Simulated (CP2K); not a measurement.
**Energy of NbRu along an even scaling of the cell**

System: NbRu (Pm-3m, 2 atoms in the cell).
Method: Kohn-Sham DFT of a periodic cell, PBEsol, GTH-PBE with UZH-TZVP basis, no spin polarisation (CP2K 2026.2).

The 6 runs differ only in the geometry, by an even scaling of the cell at fixed fractional positions. The structure derives from an entry of the Crystallography Open Database.

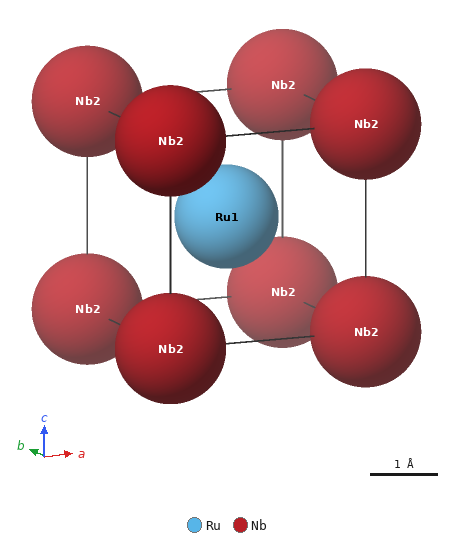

Figure 1. The structure of run 4 (spheres-only view of the cell of the calculation, seen slightly off an axis; atoms are numbered from 1 in the order of the input). An atom can appear more than once, as a periodic image.

**Input of run 4**
```
&GLOBAL
  PROJECT nbru_eos
  RUN_TYPE ENERGY_FORCE
  PRINT_LEVEL LOW
&END GLOBAL
&FORCE_EVAL
  METHOD QS
  STRESS_TENSOR ANALYTICAL
  &DFT
    BASIS_SET_FILE_NAME BASIS_MOLOPT_UZH
    POTENTIAL_FILE_NAME POTENTIAL_UZH
    WFN_RESTART_FILE_NAME previous-RESTART.kp
    &MGRID
      CUTOFF 450
      REL_CUTOFF 60
      NGRIDS 5
    &END MGRID
    &QS
      METHOD GPW
      EPS_DEFAULT 1.0E-9
    &END QS
    &KPOINTS
      SCHEME MONKHORST-PACK 8 8 8
      GAMMA_CENTERED T
      SYMMETRY T
      SYMMETRY_BACKEND SPGLIB
    &END KPOINTS
    &SCF
      SCF_GUESS RESTART
      EPS_SCF 1.0E-6
      MAX_SCF 100
      ADDED_MOS 16
      CHOLESKY OFF
      EPS_EIGVAL 1.0E-7
      &DIAGONALIZATION ON
        ALGORITHM STANDARD
      &END DIAGONALIZATION
      &MIXING ON
        METHOD BROYDEN_MIXING
        ALPHA 0.4
        BETA 1.5
        NBUFFER 8
      &END MIXING
      &SMEAR ON
        METHOD FERMI_DIRAC
        ELECTRONIC_TEMPERATURE 300.56
      &END SMEAR
    &END SCF
    &XC
      &XC_FUNCTIONAL
        &GGA_X_PBE_SOL
        &END GGA_X_PBE_SOL
        &GGA_C_PBE_SOL
        &END GGA_C_PBE_SOL
      &END XC_FUNCTIONAL
    &END XC
    &PRINT
      &KPOINTS ON
      &END KPOINTS
      &MULLIKEN ON
      &END MULLIKEN
      &MO ON
        ENERGIES T
        OCCUPATION_NUMBERS T
        &EACH
          QS_SCF 0
        &END EACH
        ADD_LAST NUMERIC
      &END MO
    &END PRINT
  &END DFT
  &SUBSYS
    &CELL
      A 3.2050867072 0.0000000000 0.0000000000
      B 0.0000000000 3.2050867072 0.0000000000
      C 0.0000000000 0.0000000000 3.2050867072
      PERIODIC XYZ
    &END CELL
    &COORD
      SCALED
      Ru  0.5000000000 0.5000000000 0.5000000000
      Nb  0.0000000000 0.0000000000 0.0000000000
    &END COORD
    &KIND Ru
      BASIS_SET TZVP-MOLOPT-PBE-GTH-q16
      POTENTIAL GTH-PBE-q16
    &END KIND
    &KIND Nb
      BASIS_SET TZVP-MOLOPT-PBE-GTH-q13
      POTENTIAL GTH-PBE-q13
    &END KIND
    &PRINT
      &ATOMIC_COORDINATES ON
      &END ATOMIC_COORDINATES
      &CELL ON
      &END CELL
    &END PRINT
  &END SUBSYS
  &PRINT
    &FORCES ON
    &END FORCES
    &STRESS_TENSOR ON
    &END STRESS_TENSOR
  &END PRINT
&END FORCE_EVAL
```

Command:
```bash
OMP_NUM_THREADS=1 cp2k.psmp -i nbru_eos.inp -o nbru_eos.out
```

Run 3 differs from it as follows:
```diff
-      A 3.2050867072 0.0000000000 0.0000000000
-      B 0.0000000000 3.2050867072 0.0000000000
-      C 0.0000000000 0.0000000000 3.2050867072
+      A 3.1626302286 0.0000000000 0.0000000000
+      B 0.0000000000 3.1626302286 0.0000000000
+      C 0.0000000000 0.0000000000 3.1626302286
```

**Results, with one run withheld**

| run | volume per atom (Å³) | free energy per atom, from the lowest run given (meV) | pressure (GPa) |
| --- | --- | --- | --- |
| 1 | 15.171 | 10.57 | 8.19 |
| 2 | 15.494 | 0.00 | 2.42 |
| 3 | 15.817 | ? | ? |
| 4 | 16.462 | 29.66 | −11.47 |
| 5 | 16.785 | 56.56 | −15.18 |
| 6 | 17.108 | 90.55 | −18.49 |

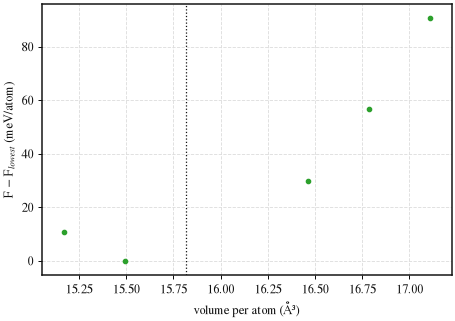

Figure 2. Free energy per atom of the runs given; the dotted line marks run 3.

Fit the runs given and predict run 3.

A cubic polynomial in V^(−2/3) (the Birch–Murnaghan form), fitted to the 5 runs given, misses them by at most 0.01 meV per atom. With x = V^(−2/3) − 0.15635 Å⁻², it reads F = 12.344 − 7576.8 x + 1.0634e+06 x² + 1.234e+06 x³ (meV per atom). At run 3 it gives 0.42 meV per atom, and the run itself gives 0.41. The slope of the fit gives a pressure −dF/dV of −2.74 GPa there, and the run prints −2.73 GPa. The fit has its minimum at 15.641 Å³ per atom, where V d²F/dV² gives 251 GPa: the bulk modulus at this level, since symmetry fixes the shape and the positions.

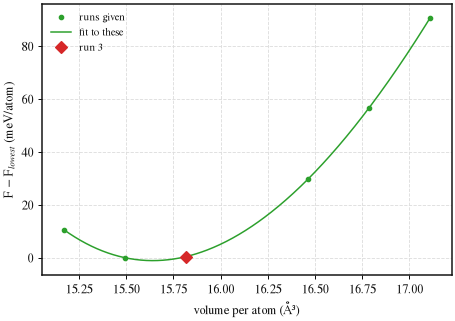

Figure 3. The fit and the withheld run.

**Some lines of the output (run 3)**
```
[...]
 CELL| Volume [angstrom^3]:                                            31.633355
 CELL_REF| Volume [angstrom^3]:                                        31.633355
                        Smear method:                                FERMI_DIRAC
  Step     Update method      Time    Convergence         Total energy    Change
  Fermi energy:                                                 0.62210812312229
  Total energy:                                              -150.66569237316986
  Total energy (extrapolated to T->0):                       -150.66551851059572
 MO| E(Fermi):            0.622108 a.u.         16.928423 eV
 MO| Band gap:            0.035907 a.u.          0.977066 eV
 MO| Band gap:            0.062335 a.u.          1.696209 eV
```

Time and hardware: 6 timed runs behind this (PBEsol single point; inputs of 2 atoms) took 51 to 87 s of wall time each (median 69 s), on one thread of AMD EPYC 7R32 (Zen 2). The hosts were shared, so the times are rough.
